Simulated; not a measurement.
## Electronic structure of Fe$_{2}$Si in real space

The calculation's input:

```
crystal:
  lattice:
    - [-1.347484, 1.347484, 4.452568]
    - [1.347484, -1.347484, 4.452568]
    - [1.347484, 1.347484, -4.452568]
  atoms:
    - { symbol: Fe, position: [0.660368, 0.660368, 0.0], spin: 0.57 }
    - { symbol: Fe, position: [0.339632, 0.339632, 0.0], spin: 1.35 }
    - { symbol: Si, position: [0.0, 0.0, 0.0] }
hamiltonian:
  xc: pbesol
  pseudopotentials: { kind: paw }
magnetization:
  spin_polarized: true
kpoints:
  mp_grid: { grid: [14, 14, 14] }
scf:
  occupations: { method: fermi_dirac, width: 0.05 }
output:
  forces: true
  stress: true
  eigenvalues: true
  write_density: true
  write_potential: true
  elf: true
  volumetric_format: npy
```

Run with:

```sh
dft run input.yaml --threads 2 --pin off --max-ram 5632MiB --backend cpu --events-out ev --progress --plain --runs-dir out
```

Below, planes, directions and counts refer to the conventional cell (a = 2.69 Å, b = 2.69 Å, c = 8.91 Å, α = 90.00°, β = 90.00°, γ = 90.00°).

Space group I4/mmm (the run itself found I4mm); a cell that goes back to a database of computed crystals (as listed there, or changed since), not necessarily the ambient phase; computed pressure about −9 GPa in this cell; spin-polarised.

Method: Kohn-Sham DFT of a periodic cell, PBEsol, built-in PAW.

The density is the valence pseudo-density of a PAW calculation; it isn't the true density close to the nuclei.

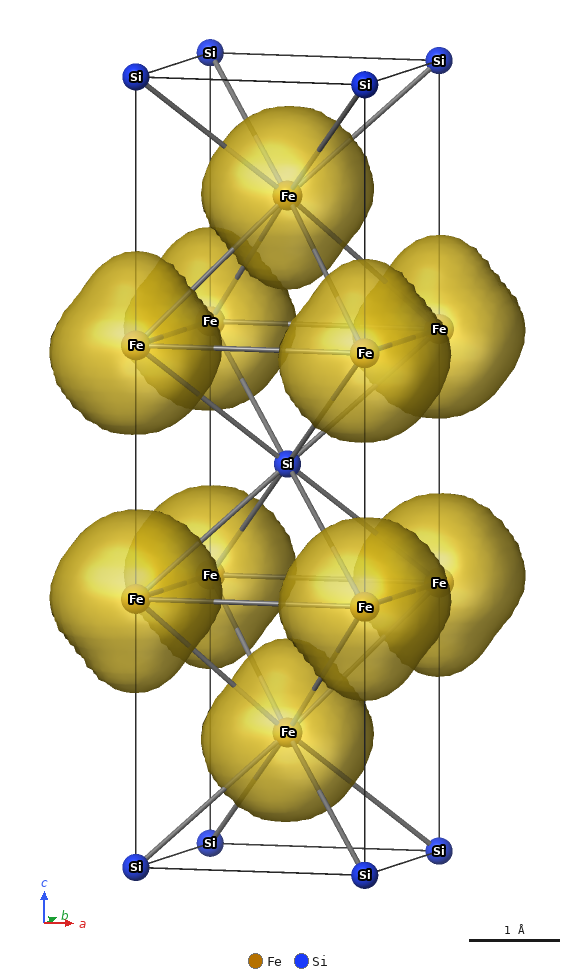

Figure 1. Isosurface of the magnetisation density (up minus down) at +0.04 e/Å³ (yellow), seen slightly off an axis. Sticks mark near contacts.

### Which atoms carry the moments, and with what signs?

The largest spin moments sit on Fe: +1.2 μB (×4) in one cell of 6 atoms, with smaller moments on other sites: Si (up to −0.05 μB): parallel main moments (a ferromagnetic arrangement) in this solution. The cell of the calculation (3 atoms) carries 2.3 μB of net spin moment.

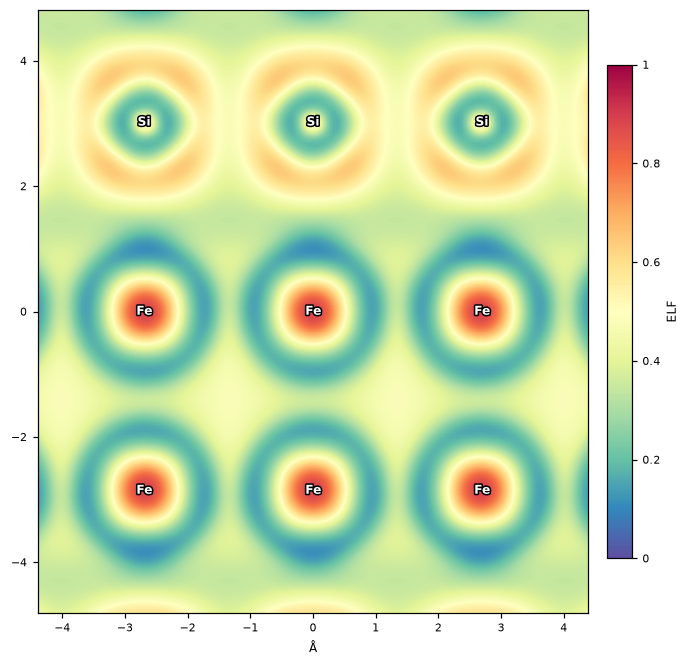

Figure 2. ELF on the (100) plane of the conventional cell.

### Interpret the plot.

The section cuts through Fe and Si sites.
Fe–Fe (2.69 Å): the ELF is about 0.35 at the midpoint.
The features right at Fe lie inside the PAW spheres, where the map follows smoothed inner orbitals and isn't to be read closely.

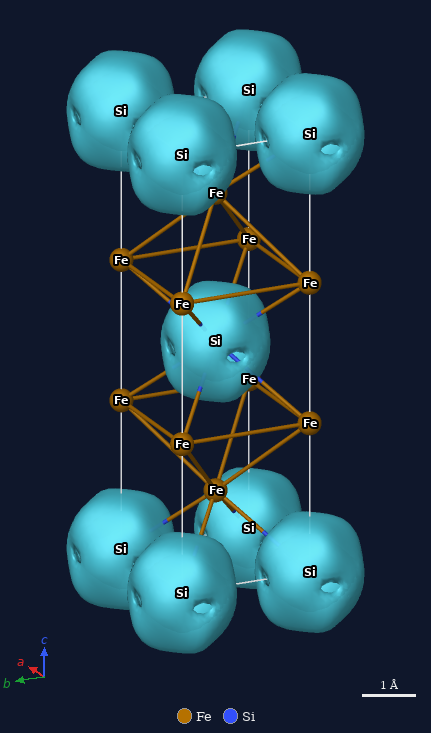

Figure 3. Isosurface of the electron localisation function at 0.55 (cyan), seen at an oblique angle. Only the valence region is drawn (cores and ρ < 0.01 e/Å³ removed). Sticks mark near contacts.

### What do the ELF domains correspond to?

At this value the surface marks out two regions wrapped around Si (the valence shell of each), counted in one cell of 6 atoms. Regions shared between cells count once.


Fe–Si (2.38 Å): the ELF peaks at about 0.65 in the valence shell of Si, 0.9 Å from its nucleus, and is about 0.40 at the midpoint. Fe–Fe (2.49 Å): the ELF is about 0.30 at the midpoint; no localised pair shows between them.

### Does the calculation make it a metal, or give it a gap?

It is metallic or semimetallic at this level of theory: no gap opens.

Run time: the PBEsol single point behind this (3 atoms in its input) needed 33 s on 2 threads of AMD EPYC 7R43 (Zen 3), with a peak memory of 0.71 GiB. The host was shared with other jobs. The program was a development build.
